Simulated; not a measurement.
## Al₈Sb₈CSO: geometry relaxation (part 1 of 3)

Al₈Sb₈CSO (slab, 19 atoms in the cell), computed with DFT PBE, scalar-relativistic, plane waves, PAW, no spin polarisation.

The structure derives from an entry of the Crystallography Open Database. The input holds or restrains some coordinates. It belongs to a series of runs on one base structure; here: 1 COS a cell, donor, over a hollow Al-Sb site.

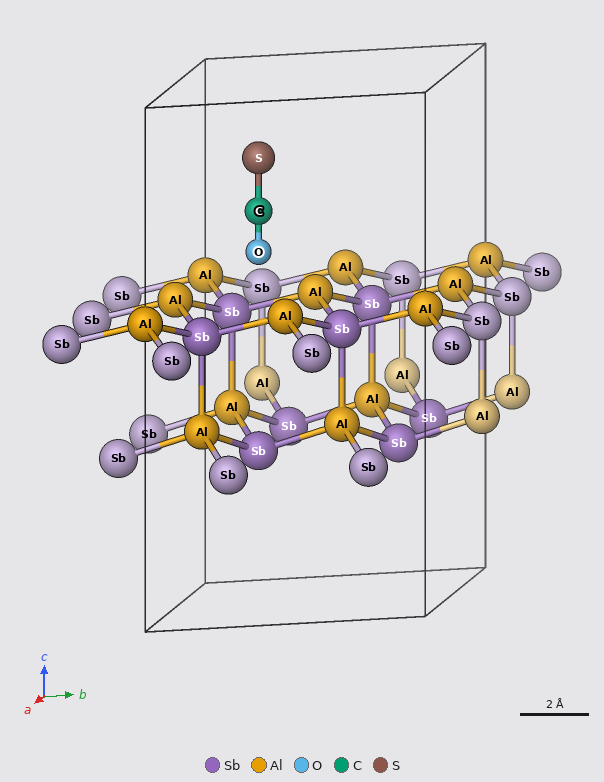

Figure 1. The input geometry (ball-and-stick view of the cell of the calculation, with the vacuum cut short, seen slightly off an axis; neighbours outside the cell are drawn fainter).

**Key numbers**

| quantity | value |
| --- | --- |
| outcome | converged under the restraints of the input |
| electrons treated | 160 |
| free energy | −57891.4062 eV |
| vacuum level above the Fermi level, top face | 3.04 eV |
| vacuum level above the Fermi level, bottom face | 5.16 eV |
| Fermi energy | −0.808 eV |
| gap on the k-point mesh | 0.06 eV |
| final volume | 1700.56 Å³ |
| work function (upper face) | 3.04 eV |
| largest force (length of the vector) at the end, held atoms and coordinates included | 0.372 eV/Å |
| hardware | 4 threads of Arm Neoverse V2, 24 GiB of memory available, shared host |
| wall time | 87 s (CPU time 5.5 min) |
| peak memory | 2.3 GiB |

**Remarks**

The program warns: the exchange-correlation potential is rough where the density is thin.

**The input**
```yaml
crystal:
  lattice:
    - [8.8027545633, 0.0, 0.0]
    - [-4.4013772816, 7.6234090751, 0.0]
    - [0.0, 0.0, 25.3410368773]
  atoms:
    - { symbol: Sb, position: [0.1666666667, 0.8333333333, 0.3156934753] }
    - { symbol: Sb, position: [0.1666666667, 0.3333333333, 0.3156934753] }
    - { symbol: Sb, position: [0.6666666667, 0.8333333333, 0.3156934753] }
    - { symbol: Sb, position: [0.6666666667, 0.3333333333, 0.3156934753] }
    - { symbol: Al, position: [0.3333333333, 0.1666666667, 0.3511469329] }
    - { symbol: Al, position: [0.3333333333, 0.6666666667, 0.3511469329] }
    - { symbol: Al, position: [0.8333333333, 0.1666666667, 0.3511469329] }
    - { symbol: Al, position: [0.8333333333, 0.6666666667, 0.3511469329] }
    - { symbol: Sb, position: [0.3333333333, 0.6666666667, 0.4648259971] }
    - { symbol: Sb, position: [0.3333333333, 0.1666666667, 0.4648259971] }
    - { symbol: Sb, position: [0.8333333333, 0.6666666667, 0.4648259971] }
    - { symbol: Sb, position: [0.8333333333, 0.1666666667, 0.4648259971] }
    - { symbol: Al, position: [0.5, 0.0, 0.4925590567] }
    - { symbol: Al, position: [0.5, 0.5, 0.4925590567] }
    - { symbol: Al, position: [0.0, 0.0, 0.4925590567] }
    - { symbol: Al, position: [0.0, 0.5, 0.4925590567] }
    - { symbol: O, position: [0.6666666667, 0.3333333333, 0.5533300507] }
    - { symbol: C, position: [0.6666666667, 0.3333333333, 0.6021638852] }
    - { symbol: S, position: [0.6666666667, 0.3333333333, 0.6657524435] }
basis:
  ecutwfc: 420
kpoints:
  mp_grid: { grid: [2, 2, 1] }
hamiltonian:
  xc: pbe
scf:
  occupations: { method: gaussian, width: 0.05 }
output:
  forces: true
  eigenvalues: true
  write_density: true
  write_potential: true
  elf: true
  volumetric_format: npy
relax:
  adjacent_minimum: "off"
  f_tol: 0.04
  max_steps: 100
  constraints: [{ sites: [0, 1, 2, 3, 4, 5, 6, 7] }]
efield:
  axis: 3
  dipole_correction: true
  ramp_width: 0.04
```

Launch command:
```bash
dft run input.yaml --threads 4 --pin off --max-ram 10240MiB --backend cpu --events-out ev --progress --plain --runs-dir out
```

**Output**
```
Engine: dft, aarch64-unknown-linux-gnu
Pseudopotentials: kind: paw
Pseudopotential: Sb, paw, valence charge 15, recommended cutoff 420 eV (normal), Sb.paw
Pseudopotential: Al, paw, valence charge 3, recommended cutoff 420 eV (normal), Al.paw
Pseudopotential: O, paw, valence charge 6, recommended cutoff 420 eV (normal), O.paw
Pseudopotential: C, paw, valence charge 4, recommended cutoff 420 eV (normal), C.paw
Pseudopotential: S, paw, valence charge 6, recommended cutoff 420 eV (normal), S.paw
Functional definition: PBE
  parameter kappa = 0.804
  parameter beta = 0.06672455060314922
  exchange = pbe_x(kappa = kappa, mu = beta*pi^2/3)
  correlation = pbe_c(beta = beta)
Crystal: 19 atoms, lattice volume = 1700.561 Å³
Basis set: ecut = 420 eV, 33247 PW (Γ), exchange–correlation on 120×120×360 points (8 copies of the dense FFT grid, shifted against one another)
Bands: 99, of which v1, the nominal top of the filled ones, is band 80 counted from 1 (79 counted from 0)
Symmetry: 6 space group operations
Space group: P3m1 (ITA 156), of the structure as read, at distance tolerance 1.2e-4 Å
k-points: 2 of 4
Non-local potential: Sb, projectors of the file, l = 0: 2, l = 1: 2, l = 2: 2, l = 3: 2
Non-local potential: Al, projectors of the file, l = 0: 2, l = 1: 2, l = 2: 1
Non-local potential: O, projectors of the file, l = 0: 2, l = 1: 2, l = 2: 1
Non-local potential: C, projectors of the file, l = 0: 2, l = 1: 2, l = 2: 1
Non-local potential: S, projectors of the file, l = 0: 2, l = 1: 2, l = 2: 2
PAW form: soft (Blöchl's): semilocal exchange-correlation on the pseudo side does not see the compensation charge
PAW one-centre angular grid: Sb, 590 points (default); XC on 64 Gauss nodes
PAW one-centre angular grid: Al, 110 points (default); XC on 64 Gauss nodes
PAW one-centre angular grid: O, 110 points (default); XC on 64 Gauss nodes
PAW one-centre angular grid: C, 110 points (default); XC on 64 Gauss nodes
PAW one-centre angular grid: S, 110 points (default); XC on 64 Gauss nodes
Initial density: superposition of atomic densities (neutral atoms: chi_scale 0, normalization atom), corrected by the library's trained network
Initial wavefunctions: pseudopotential atomic-orbital guess
Functional: x = pbe(κ = 0.804, μ = 0.2195149727645171), c = pbe(β = 0.06672455060314922)
SCF iter   1: F=—  HF=-57891.360124 eV  |F-HF|=—  |Δ(HF+E_count)|=         —  Δρ=3.87e-3  dr2=3.95e0  ethr=1.77e-3  p=0.455 e·Å  D=4.84e-2 V/Å  ΔV_dip=-1.23 eV  dr2_dipole=1.27e0  V_vac-E_F(+/−)=3.76/4.98 eV  ⟨swp⟩=9.0  Hψ=877  notcnv=0  defer=3
efield: sawtooth ramp at fractional position 0.9707 (placed from the atoms, in the widest stretch of the axis that holds none; the zero of the levels goes with the place), width 0.0400; the density the first Hamiltonian is built on has a dipole p = 0.455 e·Å; the dipole correction subtracts the counter field D = 4.84e-2 V/Å, which shifts the + side's vacuum level by -1.23 eV against the − side's; the planar-averaged density in the ramp window peaks in size at 2.7e-5 e/Å³
preconditioner: auto → Resta (q_TF=auto, 1.840 Å⁻¹)  ε∞=2.3  [insulator: Δε(μ)=0.847 eV  Ē_g=6.882 eV  σ=0.050 eV  W_gap=1.00  n_scr=188 (ndim 8)  ℏωp=7.8 eV  f_vac=0.624  D(μ)=0.00/eV (n_scr^D=0)  ε∞_Penn≈2.3  vacuum switching on, ρ_ref=3.4e-3 e/Å³]
SCF iter   2: F=—  HF=-57896.855303 eV  |F-HF|=—  |Δ(HF+E_count)|=    5.50e0  Δρ=3.60e-2  dr2=3.23e2  ethr=1.77e-3  p=1.548 e·Å  D=1.65e-1 V/Å  ΔV_dip=-4.17 eV  dr2_dipole=1.38e2  V_vac-E_F(+/−)=2.31/6.48 eV  ⟨swp⟩=4.5  Hψ=337  notcnv=0  defer=20  recentre
SCF iter   3: F=—  HF=-57891.256071 eV  |F-HF|=—  |Δ(HF+E_count)|=    5.60e0  Δρ=3.07e-3  dr2=2.85e0  ethr=1.77e-3  p=0.455 e·Å  D=4.84e-2 V/Å  ΔV_dip=-1.23 eV  dr2_dipole=1.01e0  V_vac-E_F(+/−)=3.80/5.02 eV  ⟨swp⟩=4.5  Hψ=307  notcnv=0  defer=8
SCF iter   4: F=—  HF=-57891.103101 eV  |F-HF|=—  |Δ(HF+E_count)|=   1.53e-1  Δρ=2.51e-3  dr2=1.61e0  ethr=1.77e-3  p=0.536 e·Å  D=5.70e-2 V/Å  ΔV_dip=-1.44 eV  dr2_dipole=5.74e-1  V_vac-E_F(+/−)=3.66/5.11 eV  ⟨swp⟩=1.0  Hψ=228  notcnv=0  defer=10
SCF iter   5: F=—  HF=-57890.960536 eV  |F-HF|=—  |Δ(HF+E_count)|=   1.43e-1  Δρ=1.70e-3  dr2=5.51e-1  ethr=1.01e-3  p=0.648 e·Å  D=6.89e-2 V/Å  ΔV_dip=-1.75 eV  dr2_dipole=1.87e-1  V_vac-E_F(+/−)=3.43/5.18 eV  ⟨swp⟩=2.0  Hψ=190  notcnv=0  defer=14
SCF iter   6: F=—  HF=-57890.881078 eV  |F-HF|=—  |Δ(HF+E_count)|=   7.95e-2  Δρ=1.05e-3  dr2=2.29e-1  ethr=3.45e-4  p=0.759 e·Å  D=8.07e-2 V/Å  ΔV_dip=-2.05 eV  dr2_dipole=7.99e-2  V_vac-E_F(+/−)=3.12/5.17 eV  ⟨swp⟩=2.5  Hψ=238  notcnv=0  defer=26
SCF iter   7: F=—  HF=-57891.095012 eV  |F-HF|=—  |Δ(HF+E_count)|=   2.14e-1  Δρ=8.40e-3  dr2=1.00e1  ethr=1.43e-4  p=1.015 e·Å  D=1.08e-1 V/Å  ΔV_dip=-2.74 eV  dr2_dipole=3.87e0  V_vac-E_F(+/−)=2.63/5.37 eV  ⟨swp⟩=4.0  Hψ=397  notcnv=0  defer=24  recentre
SCF iter   8: F=—  HF=-57890.929170 eV  |F-HF|=—  |Δ(HF+E_count)|=   1.66e-1  Δρ=3.15e-3  dr2=3.21e0  ethr=1.43e-4  p=0.892 e·Å  D=9.50e-2 V/Å  ΔV_dip=-2.41 eV  dr2_dipole=9.83e-1  V_vac-E_F(+/−)=2.82/5.23 eV  ⟨swp⟩=3.5  Hψ=307  notcnv=0  defer=24
SCF iter   9: F=—  HF=-57890.864487 eV  |F-HF|=—  |Δ(HF+E_count)|=   6.47e-2  Δρ=1.03e-3  dr2=1.31e-1  ethr=1.43e-4  p=0.806 e·Å  D=8.57e-2 V/Å  ΔV_dip=-2.17 eV  dr2_dipole=4.55e-2  V_vac-E_F(+/−)=2.94/5.11 eV  ⟨swp⟩=3.0  Hψ=252  notcnv=0  defer=20
SCF iter  10: F=—  HF=-57890.848889 eV  |F-HF|=—  |Δ(HF+E_count)|=   1.56e-2  Δρ=4.33e-4  dr2=2.76e-2  ethr=8.18e-5  p=0.874 e·Å  D=9.30e-2 V/Å  ΔV_dip=-2.36 eV  dr2_dipole=5.12e-3  V_vac-E_F(+/−)=2.75/5.11 eV  ⟨swp⟩=2.0  Hψ=294  notcnv=0  defer=20
SCF iter  11: F=—  HF=-57891.049384 eV  |F-HF|=—  |Δ(HF+E_count)|=   2.00e-1  Δρ=7.26e-3  dr2=8.30e0  ethr=1.72e-5  p=0.987 e·Å  D=1.05e-1 V/Å  ΔV_dip=-2.66 eV  dr2_dipole=3.20e0  V_vac-E_F(+/−)=2.58/5.24 eV  ⟨swp⟩=3.0  Hψ=305  notcnv=0  defer=22
SCF iter  12: F=—  HF=-57890.846443 eV  |F-HF|=—  |Δ(HF+E_count)|=   2.03e-1  Δρ=1.91e-4  dr2=4.02e-3  ethr=1.72e-5  p=0.877 e·Å  D=9.34e-2 V/Å  ΔV_dip=-2.37 eV  dr2_dipole=1.53e-3  V_vac-E_F(+/−)=2.73/5.09 eV  ⟨swp⟩=2.0  Hψ=290  notcnv=0  defer=22
SCF iter  13: F=—  HF=-57890.847142 eV  |F-HF|=—  |Δ(HF+E_count)|=   6.99e-4  Δρ=2.53e-4  dr2=1.20e-2  ethr=2.51e-6  p=0.846 e·Å  D=9.00e-2 V/Å  ΔV_dip=-2.28 eV  dr2_dipole=4.61e-3  V_vac-E_F(+/−)=2.80/5.08 eV  ⟨swp⟩=2.0  Hψ=279  notcnv=0  defer=20  recentre
SCF iter  14: F=—  HF=-57890.846288 eV  |F-HF|=—  |Δ(HF+E_count)|=   8.54e-4  Δρ=1.18e-4  dr2=1.82e-3  ethr=2.51e-6  p=0.855 e·Å  D=9.10e-2 V/Å  ΔV_dip=-2.31 eV  dr2_dipole=6.37e-4  V_vac-E_F(+/−)=2.78/5.08 eV  ⟨swp⟩=1.5  Hψ=191  notcnv=0  defer=20
SCF iter  15: F=—  HF=-57890.846310 eV  |F-HF|=—  |Δ(HF+E_count)|=   2.14e-5  Δρ=1.13e-4  dr2=1.54e-3  ethr=1.14e-6  p=0.854 e·Å  D=9.08e-2 V/Å  ΔV_dip=-2.30 eV  dr2_dipole=5.45e-4  V_vac-E_F(+/−)=2.78/5.08 eV  ⟨swp⟩=1.0  Hψ=178  notcnv=0  defer=20
SCF iter  16: F=—  HF=-57890.846257 eV  |F-HF|=—  |Δ(HF+E_count)|=   5.22e-5  Δρ=9.12e-5  dr2=8.72e-4  ethr=9.65e-7  p=0.854 e·Å  D=9.09e-2 V/Å  ΔV_dip=-2.30 eV  dr2_dipole=2.79e-4  V_vac-E_F(+/−)=2.78/5.08 eV  ⟨swp⟩=1.0  Hψ=178  notcnv=0  defer=20
SCF iter  17: F=—  HF=-57890.846172 eV  |F-HF|=—  |Δ(HF+E_count)|=   8.57e-5  Δρ=6.53e-5  dr2=5.95e-4  ethr=5.45e-7  p=0.857 e·Å  D=9.11e-2 V/Å  ΔV_dip=-2.31 eV  dr2_dipole=2.30e-4  V_vac-E_F(+/−)=2.77/5.08 eV  ⟨swp⟩=1.5  Hψ=179  notcnv=0  defer=20
SCF iter  18: F=—  HF=-57890.846110 eV  |F-HF|=—  |Δ(HF+E_count)|=   6.13e-5  Δρ=2.75e-5  dr2=9.65e-5  ethr=3.72e-7  p=0.860 e·Å  D=9.15e-2 V/Å  ΔV_dip=-2.32 eV  dr2_dipole=3.35e-5  V_vac-E_F(+/−)=2.77/5.08 eV  ⟨swp⟩=2.0  Hψ=188  notcnv=0  defer=20
SCF iter  19: F=—  HF=-57890.846110 eV  |F-HF|=—  |Δ(HF+E_count)|=   5.93e-7  Δρ=2.33e-5  dr2=6.53e-5  ethr=6.03e-8  p=0.860 e·Å  D=9.15e-2 V/Å  ΔV_dip=-2.32 eV  dr2_dipole=2.25e-5  V_vac-E_F(+/−)=2.77/5.08 eV  ⟨swp⟩=1.5  Hψ=179  notcnv=0  defer=20
SCF iter  20: F=-57890.846099 eV  HF=-57890.846099 eV  |F-HF|=7.17e-9  |Δ(HF+E_count)|=   1.05e-5  Δρ=1.88e-6  dr2=8.10e-8  ethr=2.50e-8  p=0.861 e·Å  D=9.17e-2 V/Å  ΔV_dip=-2.32 eV  dr2_dipole=2.61e-10  V_vac-E_F(+/−)=2.76/5.08 eV  ⟨swp⟩=26.0  Hψ=2205  notcnv=0
SCF 1 converged in 20 iterations: F = -57890.846099 eV  dr2 = 8.10e-8
  greatest PAW one-centre occupation: 0.995 electrons in one spin orbital (limit 2), on the Sb atom at site 3 (counted from 0), in its partial waves of l = 2
relax step   1: F+E_penalty+E_count = -57890.84609929 eV  Δ(F+E_penalty+E_count) = +0.000e0 eV  max|allowed force component| = 5.069e0 eV/Å  Δτ_max = 0.0000 Å  (20 SCF iters, dr2 threshold 4.00e-5 eV, accepted)
Initial density: handed on by an earlier stage of this run
Initial wavefunctions: those handed on with the density
iter 1 solved again at ethr=1.63e-4 eV; its pass at ethr=3.10e-3 eV (dr2=2.60e-1 eV) is discarded
SCF iter   1: F=—  HF=-57891.219909 eV  |F-HF|=—  |Δ(HF+E_count)|=         —  Δρ=6.41e-3  dr2=2.71e-1  ethr=1.63e-4  p=0.861 e·Å  D=9.17e-2 V/Å  ΔV_dip=-2.32 eV  dr2_dipole=6.76e-3  V_vac-E_F(+/−)=2.75/5.08 eV  ⟨swp⟩=2.0  Hψ=680  notcnv=0  defer=20
efield: sawtooth ramp at fractional position 0.9707 (handed on by an earlier solve), width 0.0400; the density the first Hamiltonian is built on has a dipole p = 0.861 e·Å; the dipole correction subtracts the counter field D = 9.17e-2 V/Å, which shifts the + side's vacuum level by -2.32 eV against the − side's; the planar-averaged density in the ramp window peaks in size at 1.6e-7 e/Å³
preconditioner: auto → LDOS  [insulator: Δε(μ)=0.144 eV  Ē_g=6.829 eV  σ=0.050 eV  W_gap=0.96  n_scr=188 (ndim 8)  ℏωp=7.8 eV  f_vac=0.626  D(μ)=3.97/eV (n_scr^D=4)  ε∞_Penn≈2.3  β→1.0]
SCF iter   2: F=—  HF=-57891.177719 eV  |F-HF|=—  |Δ(HF+E_count)|=   4.22e-2  Δρ=1.15e-3  dr2=6.18e-2  ethr=1.63e-4  p=0.897 e·Å  D=9.55e-2 V/Å  ΔV_dip=-2.42 eV  dr2_dipole=1.59e-2  V_vac-E_F(+/−)=2.69/5.11 eV  ⟨swp⟩=3.0  Hψ=332  notcnv=0  defer=20
SCF iter   3: F=—  HF=-57891.171290 eV  |F-HF|=—  |Δ(HF+E_count)|=   6.43e-3  Δρ=4.01e-4  dr2=4.56e-3  ethr=3.86e-5  p=0.873 e·Å  D=9.28e-2 V/Å  ΔV_dip=-2.35 eV  dr2_dipole=1.11e-5  V_vac-E_F(+/−)=2.74/5.09 eV  ⟨swp⟩=2.5  Hψ=360  notcnv=0  defer=20
SCF iter   4: F=—  HF=-57891.170391 eV  |F-HF|=—  |Δ(HF+E_count)|=   8.99e-4  Δρ=1.37e-4  dr2=7.72e-4  ethr=2.85e-6  p=0.870 e·Å  D=9.26e-2 V/Å  ΔV_dip=-2.35 eV  dr2_dipole=6.68e-5  V_vac-E_F(+/−)=2.75/5.09 eV  ⟨swp⟩=2.0  Hψ=343  notcnv=0  defer=20
SCF iter   5: F=—  HF=-57891.170263 eV  |F-HF|=—  |Δ(HF+E_count)|=   1.28e-4  Δρ=4.81e-5  dr2=1.85e-4  ethr=4.82e-7  p=0.867 e·Å  D=9.23e-2 V/Å  ΔV_dip=-2.34 eV  dr2_dipole=5.05e-5  V_vac-E_F(+/−)=2.75/5.09 eV  ⟨swp⟩=2.0  Hψ=318  notcnv=0  defer=20
SCF iter   6: F=-57891.170178 eV  HF=-57891.170238 eV  |F-HF|=5.98e-5  |Δ(HF+E_count)|=   2.54e-5  Δρ=3.49e-5  dr2=6.64e-5  ethr=6.25e-8  p=0.864 e·Å  D=9.19e-2 V/Å  ΔV_dip=-2.33 eV  dr2_dipole=7.86e-6  V_vac-E_F(+/−)=2.76/5.09 eV  ⟨swp⟩=21.5  Hψ=2010  notcnv=0
SCF 2 converged in 6 iterations: F = -57891.170178 eV  dr2 = 6.64e-5
  greatest PAW one-centre occupation: 0.995 electrons in one spin orbital (limit 2), on the Sb atom at site 2 (counted from 0), in its partial waves of l = 2
relax step   2: F+E_penalty+E_count = -57891.17017810 eV  Δ(F+E_penalty+E_count) = -3.241e-1 eV  max|allowed force component| = 1.651e0 eV/Å  Δτ_max = 0.1940 Å  (6 SCF iters, dr2 threshold 1.00e-4 eV, accepted)
[... from here on the SCF iterations and repeated set-up lines of each step are left out, up to the last step ...]
SCF 3 converged in 6 iterations: F = -57891.266998 eV  dr2 = 1.54e-5
relax step   3: F+E_penalty+E_count = -57891.26699762 eV  Δ(F+E_penalty+E_count) = -9.682e-2 eV  max|allowed force component| = 5.362e-1 eV/Å  Δτ_max = 0.1945 Å  (6 SCF iters, dr2 threshold 1.00e-4 eV, accepted)
SCF 4 converged in 7 iterations: F = -57891.321764 eV  dr2 = 1.93e-5
relax step   4: F+E_penalty+E_count = -57891.32176377 eV  Δ(F+E_penalty+E_count) = -5.477e-2 eV  max|allowed force component| = 3.560e-1 eV/Å  Δτ_max = 0.1945 Å  (7 SCF iters, dr2 threshold 3.03e-5 eV, accepted)
SCF 5 converged in 8 iterations: F = -57891.359244 eV  dr2 = 5.47e-6
relax step   5: F+E_penalty+E_count = -57891.35924354 eV  Δ(F+E_penalty+E_count) = -3.748e-2 eV  max|allowed force component| = 1.933e-1 eV/Å  Δτ_max = 0.1948 Å  (8 SCF iters, dr2 threshold 1.34e-5 eV, accepted)
SCF 6 converged in 9 iterations: F = -57891.383192 eV  dr2 = 1.84e-6
relax step   6: F+E_penalty+E_count = -57891.38319219 eV  Δ(F+E_penalty+E_count) = -2.395e-2 eV  max|allowed force component| = 1.195e-1 eV/Å  Δτ_max = 0.1951 Å  (9 SCF iters, dr2 threshold 1.10e-5 eV, accepted)
SCF 7 converged in 10 iterations: F = -57891.397043 eV  dr2 = 9.94e-7
relax step   7: F+E_penalty+E_count = -57891.39704317 eV  Δ(F+E_penalty+E_count) = -1.385e-2 eV  max|allowed force component| = 4.804e-2 eV/Å  Δτ_max = 0.1950 Å  (10 SCF iters, dr2 threshold 4.21e-6 eV, accepted)
SCF 8 converged in 13 iterations: F = -57891.403676 eV  dr2 = 8.49e-8
relax step   8: F+E_penalty+E_count = -57891.40367582 eV  Δ(F+E_penalty+E_count) = -6.633e-3 eV  max|allowed force component| = 7.085e-2 eV/Å  Δτ_max = 0.1950 Å  (13 SCF iters, accepted)
SCF 9 converged in 12 iterations: F = -57891.404124 eV  dr2 = 9.47e-8
```
